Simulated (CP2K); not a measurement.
**Energy of BaO along an even scaling of the cell**

System: BaO (Fm-3m, 2 atoms in the cell).
Method: Kohn-Sham DFT of a periodic cell, PBE, GTH-PBE with UZH-TZVP basis, no spin polarisation (CP2K 2026.2).

The 6 runs differ only in the geometry, by an even scaling of the cell at fixed fractional positions. The structure derives from an entry of the Crystallography Open Database.

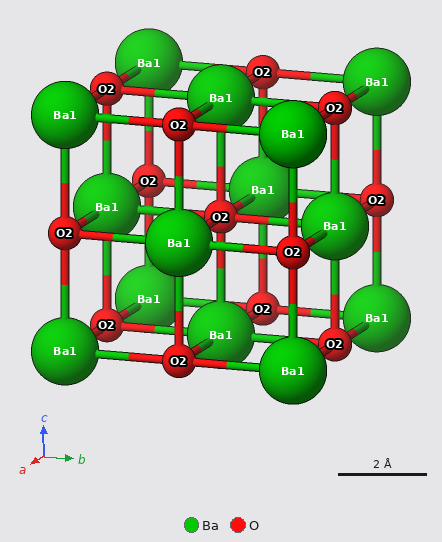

Figure 1. The structure of run 4 (ball-and-stick view of the cell 4 times as large as that of the calculation, set on its symmetry axes, seen slightly off an axis; atoms are numbered from 1 in the order of the input).

## Input of run 4
```
&GLOBAL
  PROJECT bao_eos
  RUN_TYPE ENERGY_FORCE
  PRINT_LEVEL LOW
&END GLOBAL
&FORCE_EVAL
  METHOD QS
  STRESS_TENSOR ANALYTICAL
  &DFT
    BASIS_SET_FILE_NAME BASIS_MOLOPT_UZH
    POTENTIAL_FILE_NAME POTENTIAL_UZH
    WFN_RESTART_FILE_NAME previous-RESTART.kp
    &MGRID
      CUTOFF 600
      REL_CUTOFF 60
      NGRIDS 5
    &END MGRID
    &QS
      METHOD GPW
      EPS_DEFAULT 1.0E-10
    &END QS
    &KPOINTS
      SCHEME MONKHORST-PACK 8 8 8
      GAMMA_CENTERED T
      SYMMETRY T
      SYMMETRY_BACKEND SPGLIB
    &END KPOINTS
    &SCF
      SCF_GUESS RESTART
      EPS_SCF 1.0E-6
      MAX_SCF 100
      ADDED_MOS 10
      CHOLESKY OFF
      EPS_EIGVAL 1.0E-7
      &DIAGONALIZATION ON
        ALGORITHM STANDARD
      &END DIAGONALIZATION
      &MIXING ON
        METHOD BROYDEN_MIXING
        ALPHA 0.4
        BETA 1.5
        NBUFFER 8
      &END MIXING
      &SMEAR ON
        METHOD FERMI_DIRAC
        ELECTRONIC_TEMPERATURE 580.23
      &END SMEAR
    &END SCF
    &XC
      &XC_FUNCTIONAL PBE
      &END XC_FUNCTIONAL
    &END XC
    &PRINT
      &KPOINTS ON
      &END KPOINTS
      &MULLIKEN ON
      &END MULLIKEN
      &MO ON
        ENERGIES T
        OCCUPATION_NUMBERS T
        &EACH
          QS_SCF 0
        &END EACH
        ADD_LAST NUMERIC
      &END MO
    &END PRINT
  &END DFT
  &SUBSYS
    &CELL
      ABC 3.9148435921 3.9148435921 3.9148435921
      ALPHA_BETA_GAMMA 59.9999999991 59.9999999993 59.9999999994
      PERIODIC XYZ
    &END CELL
    &COORD
      SCALED
      Ba  0.0000000000 0.0000000000 0.0000000000
      O   0.5000000000 0.5000000000 0.5000000000
    &END COORD
    &KIND Ba
      BASIS_SET TZVP-MOLOPT-PBE-GTH-q10
      POTENTIAL GTH-PBE-q10
    &END KIND
    &KIND O
      BASIS_SET TZVP-MOLOPT-PBE-GTH-q6
      POTENTIAL GTH-PBE-q6
    &END KIND
    &PRINT
      &ATOMIC_COORDINATES ON
      &END ATOMIC_COORDINATES
      &CELL ON
      &END CELL
    &END PRINT
  &END SUBSYS
  &PRINT
    &FORCES ON
    &END FORCES
    &STRESS_TENSOR ON
    &END STRESS_TENSOR
  &END PRINT
&END FORCE_EVAL
```

Command:
```bash
OMP_NUM_THREADS=1 cp2k.psmp -i bao_eos.inp -o bao_eos.out
```

Lattice vectors (Å) and fractional positions of run 4:
```
   3.914844    0.000000    0.000000
   1.957422    3.390354    0.000000
   1.957422    1.130118    3.196456
Ba  0.000000  0.000000  0.000000
O   0.500000  0.500000  0.500000
```

Run 5 has the same physical settings and fractional positions; its lattice vectors (Å) are:
```
   3.940265    0.000000    0.000000
   1.970133    3.412370    0.000000
   1.970133    1.137457    3.217213
```

## Results, with one run withheld

```csv
run,volume per atom (Å³),"free energy per atom, from the lowest run given (meV)",pressure (GPa),gap on the mesh (eV)
1,19.549,74.61,10.76,1.63
2,19.965,49.74,8.44,1.72
3,20.381,30.56,6.37,1.81
4,21.213,7.01,2.83,1.95
5,21.629,?,?,?
6,22.045,0.00,−0.03,2.08
```

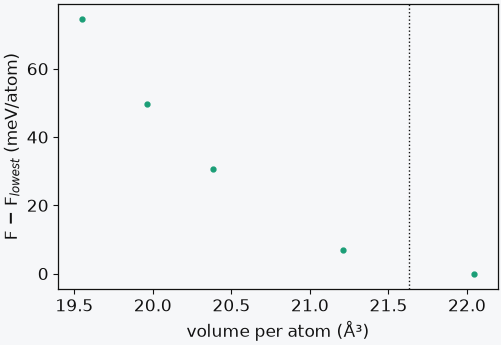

Figure 2. Free energy per atom of the runs given; the dotted line marks run 5.

Fit the runs given and predict run 5.

A cubic polynomial in V^(−2/3) (the Birch–Murnaghan form), fitted to the 5 runs given, misses them by under 0.01 meV per atom. With x = V^(−2/3) − 0.13308 Å⁻², it reads F = 22.609 + 7780.1 x + 6.7829e+05 x² + 1.5444e+06 x³ (meV per atom). At run 5 it gives 1.65 meV per atom, and the run itself gives 1.65. The slope of the fit gives a pressure −dF/dV of 1.32 GPa there, and the run prints 1.33 GPa. The fit has its minimum at 22.036 Å³ per atom, where V d²F/dV² gives 68.1 GPa: the bulk modulus at this level, since symmetry fixes the shape and the positions. The gap on the mesh goes, without turning, from 1.63 eV in run 1 to 2.08 eV in run 6; run 5 has 2.02 eV. These are gaps of this functional on this mesh, which can miss the band edges; they aren't the measured gap.

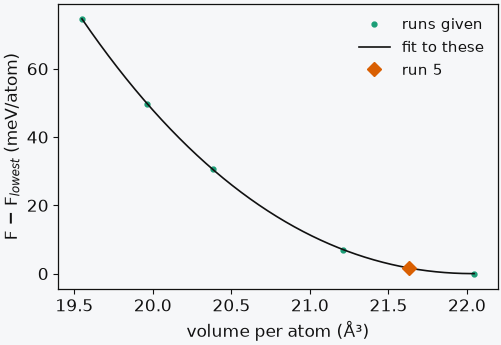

Figure 3. The fit and the withheld run.

## Some lines of the output (run 5)
```
[...]
 CELL| Volume [angstrom^3]:                                            43.257500
 CELL_REF| Volume [angstrom^3]:                                        43.257500
                        Smear method:                                FERMI_DIRAC
  Step     Update method      Time    Convergence         Total energy    Change
  Fermi energy:                                                 0.28042465109735
  Total energy:                                               -41.58404918656283
  Total energy (extrapolated to T->0):                        -41.58404918656149
 MO| E(Fermi):            0.280425 a.u.          7.630743 eV
 MO| Band gap:            0.220105 a.u.          5.989365 eV
 MO| Band gap:            0.185373 a.u.          5.044253 eV
 MO| Band gap:            0.212775 a.u.          5.789899 eV
```

Timing: 6 timed runs behind this (PBE single point; inputs of 2 atoms) took 2.7 to 4 min of wall time each (median 2.9 min), on one thread of Arm Neoverse N1. The hosts were shared with other jobs, which can slow a run.
